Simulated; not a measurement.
## Run report: Hf$_{2}$Au, single-point calculation

- system: Hf$_{2}$Au (3 atoms in the cell)
- method: DFT, PBEsol, plane waves, PAW, spin-orbit coupling

The structure derives from an entry of the Crystallography Open Database. Figures and captions count atoms from 1; the log counts them from 0 in places.

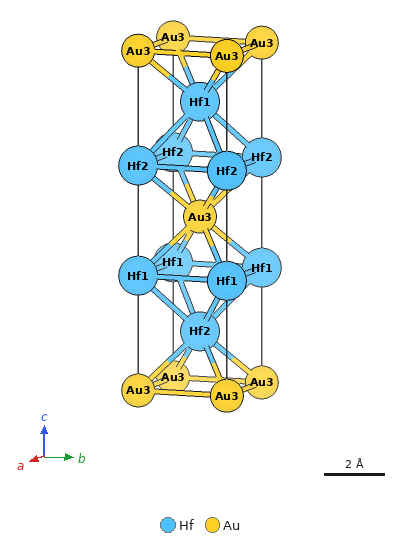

*The structure as given in the input (ball-and-stick view of the cell 2 times as large as that of the calculation, set on its symmetry axes, seen slightly off an axis; atoms are numbered from 1 in the order of the input). An atom can appear more than once, as a periodic image.*

Near neighbours in the periodic cell (some may lie outside the picture): Hf has 4 Au at 2.96 Å and 8 Hf at 3.07 to 3.23 Å; Au has 4 Au at 3.23 Å and 8 Hf at 2.96 Å.

### The input
```yaml
crystal:
  lattice:
    - [-1.6135968722, 1.6135968722, 5.816186527]
    - [1.6135968722, -1.6135968722, 5.816186527]
    - [1.6135968722, 1.6135968722, -5.816186527]
  atoms:
    - { symbol: Hf, position: [0.3379800244, 0.3379800244, 0.0] }
    - { symbol: Hf, position: [0.6620199756, 0.6620199756, 0.0] }
    - { symbol: Au, position: [0.0, 0.0, 0.0] }
basis:
  ecutwfc: 420
  ecutrho_ratio: 4
kpoints:
  mp_grid: { grid: [12, 12, 12] }
hamiltonian:
  xc: pbesol
scf:
  occupations: { method: gaussian, width: 0.05 }
  convergence: { dr2_threshold: 1.0e-05 }
output:
  forces: true
  stress: true
magnetization:
  noncollinear: true
  spin_orbit: true
```

Hardware: 4 threads of Arm Neoverse V2, 24 GiB of memory available, shared host.

Launched with:
```bash
dft run input.yaml --threads 4 --pin off --max-ram 9216MiB --backend cpu --events-out ev --progress --plain --runs-dir out
```

### What the program printed
```
Warning: scf.convergence.dr2_threshold = 1e-5 eV is looser than this run's default, which is 1e-7 eV or tighter. The error in the forces grows as the threshold's square root, so leave the key out unless less accurate forces are enough
Warning: output.stress: scf.convergence.dr2_threshold = 1e-5 eV is looser than the 3e-10 eV advised for a printed stress (1e-10 eV for each atom of the cell: 3). What an SCF threshold leaves in a stress goes as its square root, and in the free energy as the threshold itself, and one threshold admits the most on a small cell: of the crystals measured, under no hybrid functional and no lock of the moments, on runs that ended without the residual-converged pass, on stresses that held no estimate of that error, the worst erred by over 100 MPa in a component at 1e-7 eV an atom and by under 5 at 1e-10. Set scf.convergence.dr2_threshold to 3e-10 eV or tighter. The threshold is an SCF's pass mark: one that does not reach it within its budget of iterations ends unconverged, or closes short of it on a stop that the run arms, and scf.convergence.dr2_threshold's page says what that costs each kind of run
basis.fft_grid_basis auto: the FFT boxes are laid along the combinations [[1, 0, 1], [0, 1, 1], [0, 0, 1]] of the cell's own vectors, 3.227, 3.227 and 6.248 Å long. The dense box has 24×24×45 points. Along the cell's own vectors, as sized, it would have 45×45×45, 3.52 times as many. Of the 16 symmetry operations that the crystal satisfies within crystal.symmetry.tolerance (time reversal apart; of a slab, those that keep its plane) the dense box along the cell's own vectors carries 16, and the one as laid loses 12 of those. basis.fft_grid_basis: typed keeps the cell's own vectors: state it where this run's energies or levels are differenced outside the engine with another run's, or held beside a run that keeps those vectors.
Engine: dft, aarch64-unknown-linux-gnu
Pseudopotentials: kind: paw_fr
Pseudopotential: Hf, paw_fr, valence charge 26, recommended cutoff 420 eV (normal), Hf.paw#standard-fr
Pseudopotential: Au, paw_fr, valence charge 19, recommended cutoff 420 eV (normal), Au.paw#standard-fr
Functional definition: PBEsol
  exchange = pbesol_x
  correlation = pbesol_c
non-collinear run that drives no moment, with spin-orbit: no starting moment large enough to seed its density (crystal.atoms[].spin), no starting occupations that ask for one, no magnetisation constraint and no magnetic field, so the semilocal B_xc is pinned to zero
Crystal: 3 atoms, lattice volume = 60.574 Å³
Basis set: ecut = 420 eV, 1207 PW (Γ), FFT grids on a1+a3, a2+a3, a3, exchange–correlation on 48×48×90 points (8 copies of the dense FFT grid, shifted against one another)
Bands: 86, of which v1, the nominal top of the filled ones, is band 71 counted from 1 (70 counted from 0)
Symmetry: 16 space group operations + 16 with time reversal
Magnetic group: BNS 139.532 (UNI 1192), of the structure as read, at distance tolerance 3.9e-5 Å
k-points: 163 of 1728
Projection manifold: j_resolved (fully-relativistic pseudo-atomic orbitals)
Non-local potential: Hf, projectors of the file, l = 0: 3, l = 1: 4, l = 2: 4, l = 3: 6
Non-local potential: Au, projectors of the file, l = 0: 3, l = 1: 4, l = 2: 4, l = 3: 2
PAW form: soft (Blöchl's): semilocal exchange-correlation on the pseudo side does not see the compensation charge
PAW frozen core: Hf, regenerated for the run's functional, and the local potential with it (the file was generated under x = pbe(κ = 0.804, μ = 0.2195149727645171), c = pbe(β = 0.06672455060314922))
PAW frozen core: Au, regenerated for the run's functional, and the local potential with it (the file was generated under x = pbe(κ = 0.804, μ = 0.2195149727645171), c = pbe(β = 0.06672455060314922))
PAW one-centre angular grid: Hf, 590 points (default); XC on 64 Gauss nodes
PAW one-centre angular grid: Au, 590 points (default); XC on 64 Gauss nodes
Initial density: superposition of atomic densities (chi_scale 0.1, normalization cell, long waves kept (reshape's long-wave potential 0.08 eV rms))
Initial wavefunctions: pseudopotential atomic-orbital guess
Functional: x = pbesol(κ = 0.804, μ = 0.12345679012345678), c = pbesol(β = 0.046)
SCF iter   1: F=—  HF=-44333.425322 eV  |F-HF|=—  |Δ(HF+E_count)|=         —  Δρ=5.66e-1  dr2=6.43e2  dr2_m=0.00e0 (ungated)  ethr=3.10e-3  |M|=0.00e0 ∫|m|=0.00e0 μB  |m|>n=0.0e0 m-floor=0.0e0 τ_xc=0.0e0  β_m=0.30  ⟨swp⟩=5.6  Hψ=28523  notcnv=0  defer=66
preconditioner: auto → Kerker (q_TF=auto, 2.801 Å⁻¹)  [metal: Δε(μ)=0.008 eV  Ē_g=17.171 eV  σ=0.050 eV  W_gap=0.09  n_scr=24 (ndim 8)  ℏωp=35.4 eV  f_vac=0.000  D(μ)=4.67/eV (n_scr^D=50)]
spin=Noncollinear: Kerker preconditioning applied to the charge; magnetization (m_x, m_y, m_z) channels mix plain (no charge-response kernel on spin).
SCF iter   2: F=—  HF=-44282.224853 eV  |F-HF|=—  |Δ(HF+E_count)|=    5.12e1  Δρ=1.02e-1  dr2=3.45e1  dr2_m=0.00e0 (ungated)  ethr=3.10e-3  |M|=0.00e0 ∫|m|=0.00e0 μB  |m|>n=0.0e0 m-floor=0.0e0 τ_xc=0.0e0  β_m=0.32  ⟨swp⟩=4.0  Hψ=17162  notcnv=0  defer=1218
SCF iter   3: F=—  HF=-44279.573131 eV  |F-HF|=—  |Δ(HF+E_count)|=    2.65e0  Δρ=5.85e-2  dr2=1.15e1  dr2_m=0.00e0 (ungated)  ethr=3.10e-3  |M|=0.00e0 ∫|m|=0.00e0 μB  |m|>n=0.0e0 m-floor=0.0e0 τ_xc=0.0e0  β_m=0.48  ⟨swp⟩=2.5  Hψ=12773  notcnv=0  defer=1216
SCF iter   4: F=—  HF=-44278.265641 eV  |F-HF|=—  |Δ(HF+E_count)|=    1.31e0  Δρ=2.75e-2  dr2=2.29e0  dr2_m=0.00e0 (ungated)  ethr=3.10e-3  |M|=0.00e0 ∫|m|=0.00e0 μB  |m|>n=0.0e0 m-floor=0.0e0 τ_xc=0.0e0  β_m=0.51  ⟨swp⟩=3.2  Hψ=14817  notcnv=0  defer=1294
SCF iter   5: F=—  HF=-44277.751056 eV  |F-HF|=—  |Δ(HF+E_count)|=   5.15e-1  Δρ=1.31e-2  dr2=1.18e-1  dr2_m=0.00e0 (ungated)  ethr=3.10e-3  |M|=0.00e0 ∫|m|=0.00e0 μB  |m|>n=0.0e0 m-floor=0.0e0 τ_xc=0.0e0  β_m=0.76  ⟨swp⟩=2.9  Hψ=14758  notcnv=0  defer=1290
SCF iter   6: F=—  HF=-44277.737406 eV  |F-HF|=—  |Δ(HF+E_count)|=   1.36e-2  Δρ=4.49e-3  dr2=5.37e-2  dr2_m=0.00e0 (ungated)  ethr=1.66e-4  |M|=0.00e0 ∫|m|=0.00e0 μB  |m|>n=0.0e0 m-floor=0.0e0 τ_xc=0.0e0  β_m=0.74  ⟨swp⟩=2.2  Hψ=14007  notcnv=0  defer=1308
SCF iter   7: F=—  HF=-44277.726637 eV  |F-HF|=—  |Δ(HF+E_count)|=   1.08e-2  Δρ=2.10e-3  dr2=6.53e-3  dr2_m=0.00e0 (ungated)  ethr=7.56e-5  |M|=0.00e0 ∫|m|=0.00e0 μB  |m|>n=0.0e0 m-floor=0.0e0 τ_xc=0.0e0  β_m=0.87  ⟨swp⟩=2.4  Hψ=8212  notcnv=0  defer=1308
SCF iter   8: F=—  HF=-44277.725873 eV  |F-HF|=—  |Δ(HF+E_count)|=   7.64e-4  Δρ=7.30e-4  dr2=9.58e-4  dr2_m=0.00e0 (ungated)  ethr=9.20e-6  |M|=0.00e0 ∫|m|=0.00e0 μB  |m|>n=0.0e0 m-floor=0.0e0 τ_xc=0.0e0  β_m=0.93  ⟨swp⟩=2.0  Hψ=10654  notcnv=0  defer=1308
SCF iter   9: F=—  HF=-44277.725709 eV  |F-HF|=—  |Δ(HF+E_count)|=   1.64e-4  Δρ=2.72e-4  dr2=1.08e-4  dr2_m=0.00e0 (ungated)  ethr=1.35e-6  |M|=0.00e0 ∫|m|=0.00e0 μB  |m|>n=0.0e0 m-floor=0.0e0 τ_xc=0.0e0  β_m=0.97  ⟨swp⟩=2.1  Hψ=8222  notcnv=0  defer=1298
SCF iter  10: F=-44277.725679 eV  HF=-44277.725684 eV  |F-HF|=4.75e-6  |Δ(HF+E_count)|=   2.52e-5  Δρ=5.88e-5  dr2=5.49e-6  dr2_m=0.00e0 (ungated)  ethr=1.41e-8  |M|=0.00e0 ∫|m|=0.00e0 μB  |m|>n=0.0e0 m-floor=0.0e0 τ_xc=0.0e0  ⟨swp⟩=10.4  Hψ=42374  notcnv=0
SCF 1 converged in 10 iterations: F = -44277.725679 eV  dr2 = 5.49e-6
  greatest PAW one-centre occupation: 1.001 electrons in one spin orbital (limit 2), on the Au atom at site 2 (counted from 0), in its partial waves of l = 0
```

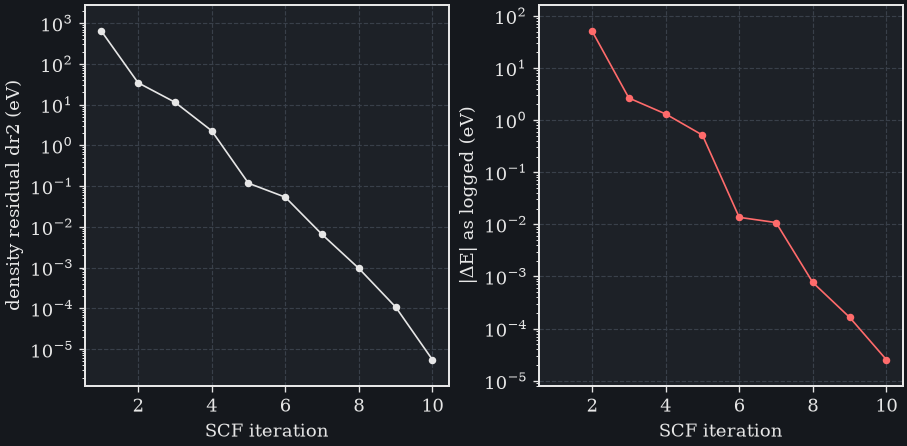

*Convergence of the self-consistent field: density residual dr2 and size of the energy change against the SCF iteration.*

The residual falls at every step.

```
SCF converged after 10 iterations
Magnetization: |M| = 0.0000 μB,  M = (+0.0000, +0.0000, +0.0000) μB
Absolute magnetization: 0.0000 μB (∫|m|)
  site 0: m = (+0.0000, +0.0000, +0.0000) μB, |m| = 0.0000 μB  (R = 1.22 Å)
  site 1: m = (+0.0000, +0.0000, +0.0000) μB, |m| = 0.0000 μB  (R = 1.22 Å)
  site 2: m = (+0.0000, +0.0000, +0.0000) μB, |m| = 0.0000 μB  (R = 1.22 Å)
Free energy (F): -44277.725679 eV
Harris-Foulkes:  -44277.725684 eV  (|F-HF|=4.75e-6)
Internal energy: -44277.723923 eV  (E = F + TS)
E sigma→0 (E₀):  -44277.724801 eV
Entropy (-TS):   -0.001756 eV (-0.585 meV/atom)
Fermi energy:    20.476626 eV
--- Per-component energies (eV) ---
  E_band       = -131.016031
  E_kinetic    = 1451.262334
  E_local      = -11737.431625  (includes V_loc(G=0)·N_el)
  E_nonlocal   = -2419.485124
  E_hartree    = 5448.960542
  E_xc         = -822.559727
  E_vxc        = -807.894664  (∫ρ·V_xc dr)
  E_paw        = -23241.421946  (= ΣΔE_a)
  E_vpaw       = 2484.652854  (= ΣTr[D̂ρ^β])
  E_aug_tail   = 0.001228  (compensation charges beyond the density's cutoff)
  E_ewald      = -12959.876587
  E_core_change = 2.826981  (= ΣΔE_core)
  E_smearing   = -0.001756  (= −TS)
  E_closure    = -0.000000  (closes the sum)
  Σ components = -44277.725679   (vs F -44277.725679, Δ=0.00e0)
--- Forces (eV/Å), atoms counted from 1 ---
  atom   1  Hf     0.00000000     0.00000000     0.09369058
  atom   2  Hf     0.00000000    -0.00000000    -0.09369058
  atom   3  Au    -0.00000000     0.00000000     0.00000000
  max |Σ_I F_I| component: 2.78e-17 eV/Å
--- Stress (GPa, compression-positive) ---
       -3.156043       0.000000       0.000000
        0.000000      -3.156043       0.000000
       -0.000000      -0.000000      -3.289366
  P = ⅓ Tr σ = -3.2005 GPa (-32.005 kbar)
```

### Results in brief

| quantity | value |
| --- | --- |
| outcome | converged |
| space group (tolerance 0.01 Å) | I4/mmm (139) |
| electrons treated | 71 |
| free energy | −44277.7257 eV |
| Fermi energy | 20.477 eV |
| net moment of the cell | 0.00 μB |
| integrated absolute moment | 0.00 μB |
| pressure | −3.20 GPa |
| largest force (length of the vector) | 0.094 eV/Å |
| wall time | 43 s (CPU time 2.8 min) |
| peak memory | 1.5 GiB |

### Remarks

Settings chosen away from the usual ones: scf.convergence.dr2_threshold = 1e-05. These settings are looser than, or depart from, a standard set-up, so the numbers are not reference values for this system. Warnings of the run: the SCF threshold is loose for the printed forces; the SCF threshold is looser than advised for the printed stress.
